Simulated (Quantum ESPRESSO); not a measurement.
# SiO2 (P3_221) in Quantum ESPRESSO: convergence with smearing width

Aim: find how far smearing width must go before the results for SiO2 settle, at PBE. This setting moves, with any that are tied to it; all else stays.

All numbers are computed with Quantum ESPRESSO 7.5; they aren't measurements. Logs are shortened: lines on timing, memory, paths and dates and some standing lists are left out, and cuts for length are marked.

**1. Starting point**

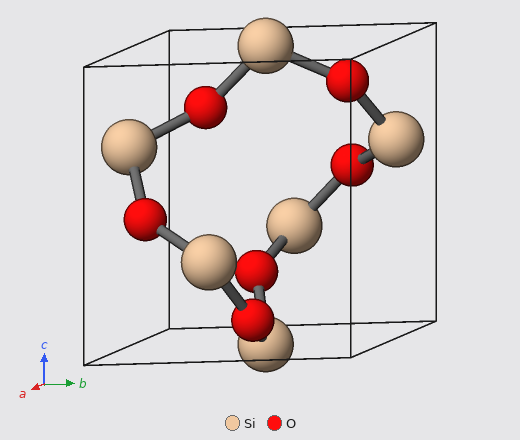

The structure, seen slightly off an axis (silicon light orange, oxygen red).

The cell comes from a database or a generator and needn't be the stable form of this composition.

**2. With smearing width 0.5 eV**

pw.in

```
&CONTROL
  calculation = 'scf'
  prefix = 'pwscf'
  outdir = './tmp'
  pseudo_dir = './pseudo'
  tprnfor = .true.
  tstress = .true.
  disk_io = 'nowf'
/
&SYSTEM
  ibrav = 0
  nat = 9
  ntyp = 2
  ecutwfc = 91
  nbnd = 33
  occupations = 'smearing'
  smearing = 'fd'
  degauss = 0.03674932
/
&ELECTRONS
  conv_thr = 1.8d-09
  electron_maxstep = 120
  mixing_beta = 0.5
/
ATOMIC_SPECIES
Si    28.0850 Si.upf
O     15.9990 O.upf
CELL_PARAMETERS angstrom
   4.9165578074    0.0000000000    0.0000000000
  -2.4582789037    4.2578639604    0.0000000000
   0.0000000000    0.0000000000    5.4316252501
ATOMIC_POSITIONS crystal
Si     0.4687982300    0.0000000000    0.6666666667
Si     0.5312017700    0.5312017700    0.0000000000
Si     0.0000000000    0.4687982300    0.3333333333
O      0.7314397900    0.1445383600    0.4521804000
O      0.8554616400    0.5869014300    0.1188470667
O      0.4130985700    0.2685602100    0.7855137333
O      0.2685602100    0.4130985700    0.2144862667
O      0.5869014300    0.8554616400    0.8811529333
O      0.1445383600    0.7314397900    0.5478196000
K_POINTS automatic
5 5 4 0 0 0
```

Potentials or basis: unnamed-code NC SR PBE.

On the command line:

```sh
$ OMP_NUM_THREADS=1 pw.x -in pw.in > pw.out
```

It took 2.5 min on 1 thread of Arm Neoverse V2, shared host; peak memory 0.23 GiB.

What came out:

* Free energy: -3140.8468 eV
* Pressure: 5.7 GPa
* Largest force: 0.281 eV/Å
* Band gap on the k mesh: 5.97 eV, indirect (least direct gap 6.26 eV)

**3. With smearing width 0.3 eV**

pw.in: that of step 2 with these lines changed.

```diff
@@ -17,3 +17,3 @@
   smearing = 'fd'
-  degauss = 0.03674932
+  degauss = 0.02204959
 /
```

Potentials or basis: unnamed-code NC SR PBE.

On the command line:

```sh
$ OMP_NUM_THREADS=1 pw.x -in pw.in > pw.out
```

Wall time 2.5 min (1 thread of Arm Neoverse V2, shared host); peak memory 0.23 GiB.

Results:

| Property | Result |
| --- | --- |
| Free energy | -3140.8450 eV |
| Pressure | 5.6 GPa |
| Largest force | 0.280 eV/Å |
| Band gap on the k mesh | 5.97 eV, indirect (least direct gap 6.26 eV) |

**4. With smearing width 0.2 eV**

pw.in: that of step 3 with these lines changed.

```diff
@@ -17,3 +17,3 @@
   smearing = 'fd'
-  degauss = 0.02204959
+  degauss = 0.01469973
 /
```

On the command line:

```sh
$ OMP_NUM_THREADS=1 pw.x -in pw.in > pw.out
```

It took 2.5 min on 1 thread of Arm Neoverse V2, shared host; peak memory 0.23 GiB.

What came out:

```
Free energy            : -3140.8450 eV
Pressure               : 5.6 GPa
Largest force          : 0.280 eV/Å
Band gap on the k mesh : 5.97 eV, indirect (least direct gap 6.26 eV)
```

**5. With smearing width 0.136 eV**

pw.in: that of step 4 with these lines changed.

```diff
@@ -17,3 +17,3 @@
   smearing = 'fd'
-  degauss = 0.01469973
+  degauss = 0.00999582
 /
```

On the command line:

```sh
$ OMP_NUM_THREADS=1 pw.x -in pw.in > pw.out
```

Wall time 2.4 min (1 thread of Arm Neoverse V2, shared host); peak memory 0.23 GiB.

What came out:

```yaml
Free_energy: -3140.8450 eV
Pressure: 5.6 GPa
Largest_force: 0.280 eV/Å
Band_gap_on_the_k_mesh: 5.97 eV, indirect (least direct gap 6.26 eV)
```

**6. With smearing width 0.1 eV**

pw.in: that of step 5 with these lines changed.

```diff
@@ -17,3 +17,3 @@
   smearing = 'fd'
-  degauss = 0.00999582
+  degauss = 0.00734986
 /
```

Potentials or basis: unnamed-code NC SR PBE.

On the command line:

```sh
$ OMP_NUM_THREADS=1 pw.x -in pw.in > pw.out
```

It took 2.4 min on 1 thread of Arm Neoverse V2, shared host; peak memory 0.23 GiB.

Results (log left out):

```yaml
Free_energy: -3140.8450 eV
Pressure: 5.6 GPa
Largest_force: 0.280 eV/Å
Band_gap_on_the_k_mesh: 5.97 eV, indirect (least direct gap 6.26 eV)
```

**7. With smearing width 0.05 eV**

pw.in: that of step 6 with these lines changed.

```diff
@@ -17,3 +17,3 @@
   smearing = 'fd'
-  degauss = 0.00734986
+  degauss = 0.00367493
 /
```

On the command line:

```sh
$ OMP_NUM_THREADS=1 pw.x -in pw.in > pw.out
```

It took 2.4 min on 1 thread of Arm Neoverse V2, shared host; peak memory 0.23 GiB.

Results (log left out):

```yaml
Free_energy: -3140.8450 eV
Pressure: 5.6 GPa
Largest_force: 0.280 eV/Å
Band_gap_on_the_k_mesh: 5.97 eV, indirect (least direct gap 6.26 eV)
```

**8. With smearing width 0.025 eV**

pw.in: that of step 7 with these lines changed.

```diff
@@ -17,3 +17,3 @@
   smearing = 'fd'
-  degauss = 0.00367493
+  degauss = 0.00183747
 /
```

On the command line:

```sh
$ OMP_NUM_THREADS=1 pw.x -in pw.in > pw.out
```

Run time: 2.5 min. Hardware: 1 thread of Arm Neoverse V2, shared host; peak memory 0.23 GiB.

The run converged. Its results:

```yaml
Free_energy: -3140.8450 eV
Pressure: 5.6 GPa
Largest_force: 0.280 eV/Å
Band_gap_on_the_k_mesh: 5.97 eV, indirect (least direct gap 6.26 eV)
```

**9. With smearing width 0.01 eV**

pw.in: that of step 8 with these lines changed.

```diff
@@ -17,3 +17,3 @@
   smearing = 'fd'
-  degauss = 0.00183747
+  degauss = 0.00073499
 /
```

Potentials or basis: unnamed-code NC SR PBE.

On the command line:

```sh
$ OMP_NUM_THREADS=1 pw.x -in pw.in > pw.out
```

pw.out:

```text
[... set-up lines left out ...]
     Self-consistent Calculation

     iteration #  1     ecut=    91.00 Ry     beta= 0.50
     Davidson diagonalization with overlap
     ethr =  1.00E-02,  avg # of iterations =  3.5

     total energy              =    -230.15054247 Ry
     estimated scf accuracy    <       2.35267224 Ry

     iteration #  2     ecut=    91.00 Ry     beta= 0.50
     Davidson diagonalization with overlap
     ethr =  4.90E-03,  avg # of iterations =  2.0

     total energy              =    -230.81549174 Ry
     estimated scf accuracy    <       0.23867432 Ry

     iteration #  3     ecut=    91.00 Ry     beta= 0.50
     Davidson diagonalization with overlap
     ethr =  4.97E-04,  avg # of iterations =  4.0
[... 43 lines left out ...]
     total energy              =    -230.84785124 Ry
     estimated scf accuracy    <          2.8E-09 Ry

     iteration # 10     ecut=    91.00 Ry     beta= 0.50
     Davidson diagonalization with overlap
     ethr =  5.86E-12,  avg # of iterations =  5.0

     total energy              =    -230.84785124 Ry
     estimated scf accuracy    <          9.2E-09 Ry

     iteration # 11     ecut=    91.00 Ry     beta= 0.50
     Davidson diagonalization with overlap
     ethr =  5.86E-12,  avg # of iterations =  3.0

     End of self-consistent calculation

          k = 0.0000 0.0000 0.0000 ( 11221 PWs)   bands (ev):

   -16.8812 -15.3677 -15.3677 -14.7134 -14.6884 -14.6884  -5.7277  -5.7277
    -2.9153  -2.8896  -2.7065  -2.7065  -0.4313  -0.4313  -0.1883   0.0453
     1.0093   1.0093   1.0365   1.4813   1.4813   1.8037   2.1743   2.1743
     8.4360  11.7652  11.7652  12.2068  12.2068  13.4148  14.0818  14.6702
    15.0739

          k = 0.0000 0.0000 0.2263 ( 11227 PWs)   bands (ev):

   -16.7607 -15.9194 -14.9178 -14.7124 -14.7015 -14.6738  -6.5156  -4.6998
    -3.1440  -2.9922  -2.9563  -2.3302  -0.5012  -0.2061  -0.1116   0.2370
     0.7343   0.8941   0.9887   1.0099   1.4188   1.9533   2.2581   2.3867
     9.0313  11.5675  11.6963  11.7381  12.6586  13.2163  13.6599  14.6082
    14.6085

          k = 0.0000 0.0000-0.4526 ( 11288 PWs)   bands (ev):
[... 105 lines left out ...]
   -16.6550 -15.9023 -15.0399 -14.7417 -14.7327 -14.6875  -6.2895  -4.7410
    -3.3645  -2.9344  -2.7097  -2.4102  -0.6399  -0.1934  -0.0910   0.2534
     0.5379   0.8898   1.0061   1.1578   1.5309   1.8098   2.1845   2.3896
     9.5306  11.5980  11.7672  11.9493  12.7276  13.0963  13.8064  14.0053
    14.7992

          k = 0.0000 0.4619-0.2263 ( 11257 PWs)   bands (ev):

   -16.4171 -15.9024 -15.3080 -14.7845 -14.7549 -14.7069  -5.8762  -4.7961
    -3.6273  -2.8813  -2.5965  -2.3388  -0.7117  -0.4396  -0.0174   0.2241
     0.5770   0.7560   0.9779   1.3480   1.5925   1.6705   2.1454   2.3200
    10.6350  11.6292  11.8674  12.4934  12.7627  12.9472  13.6191  13.7935
    14.3430

     the Fermi energy is     7.1351 ev

!    total energy              =    -230.84785124 Ry
     estimated scf accuracy    <          2.8E-10 Ry
     smearing contrib. (-TS)   =       0.00000000 Ry
     internal energy E=F+TS    =    -230.84785124 Ry

     The total energy is F=E-TS. E is the sum of the following terms:
     one-electron contribution =    -103.48419554 Ry
     hartree contribution      =      78.48067504 Ry
     xc contribution           =     -66.92475213 Ry
     ewald contribution        =    -138.91957861 Ry

     convergence has been achieved in  11 iterations

     Forces acting on atoms (cartesian axes, Ry/au):

     atom    1 type  1   force =     0.00170055    0.00000000    0.00000000
     atom    2 type  1   force =    -0.00085027   -0.00147272   -0.00000000
     atom    3 type  1   force =    -0.00085027    0.00147272   -0.00000000
     atom    4 type  2   force =     0.00496008   -0.00794295   -0.00556427
     atom    5 type  2   force =     0.00439875    0.00826703   -0.00556427
     atom    6 type  2   force =    -0.00935883   -0.00032408   -0.00556427
     atom    7 type  2   force =     0.00439875   -0.00826703    0.00556427
     atom    8 type  2   force =     0.00496008    0.00794295    0.00556427
     atom    9 type  2   force =    -0.00935883    0.00032408    0.00556427

     Total force =     0.026844     Total SCF correction =     0.000015

     Computing stress (Cartesian axis) and pressure

          total   stress  (Ry/bohr**3)                   (kbar)     P=       56.32
   0.00038688   0.00000000   0.00000000           56.91        0.00        0.00
   0.00000000   0.00038688   0.00000000            0.00       56.91        0.00
   0.00000000   0.00000000   0.00037480            0.00        0.00       55.13

=------------------------------------------------------------------------------=
   JOB DONE.
=------------------------------------------------------------------------------=
```

It took 2.5 min on 1 thread of Arm Neoverse V2, shared host; peak memory 0.23 GiB.

Results:

| Item | Value |
| --- | --- |
| Free energy | -3140.8450 eV |
| Pressure | 5.6 GPa |
| Largest force | 0.280 eV/Å |
| Band gap on the k mesh | 5.97 eV, indirect (least direct gap 6.26 eV) |

**10. Result**

```tsv
smearing width	energy less the tightest run, at zero smearing (meV/atom)	SCF cycles	CPU time (s)	peak memory (GiB)
0.5 eV	0.64	11	150	0.23
0.3 eV	0.01	11	150	0.23
0.2 eV	0.00	11	150	0.23
0.136 eV	0.00	11	150	0.23
0.1 eV	0.00	11	150	0.23
0.05 eV	0.00	11	150	0.23
0.025 eV	0.00	11	150	0.23
0.01 eV	0.00	11	150	0.23
```

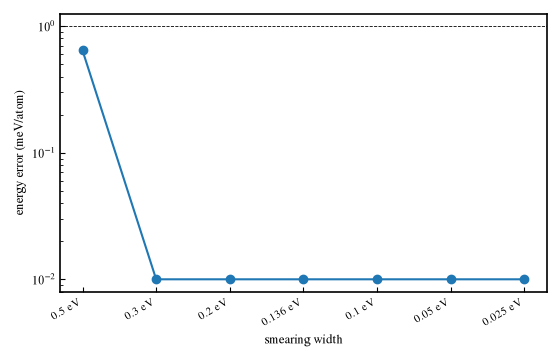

Size of the energy error against the tightest run, which is left out; errors under 0.01 meV/atom are drawn at 0.01, and the dashed line marks 1 meV/atom.

Against the tightest run, the energy stays within 1 meV/atom from 0.5 eV on. The tightest run that finished is the yardstick and may itself not be fully converged.

Caveats: an odd mesh through Γ misses points on the zone boundary, where band edges often lie.
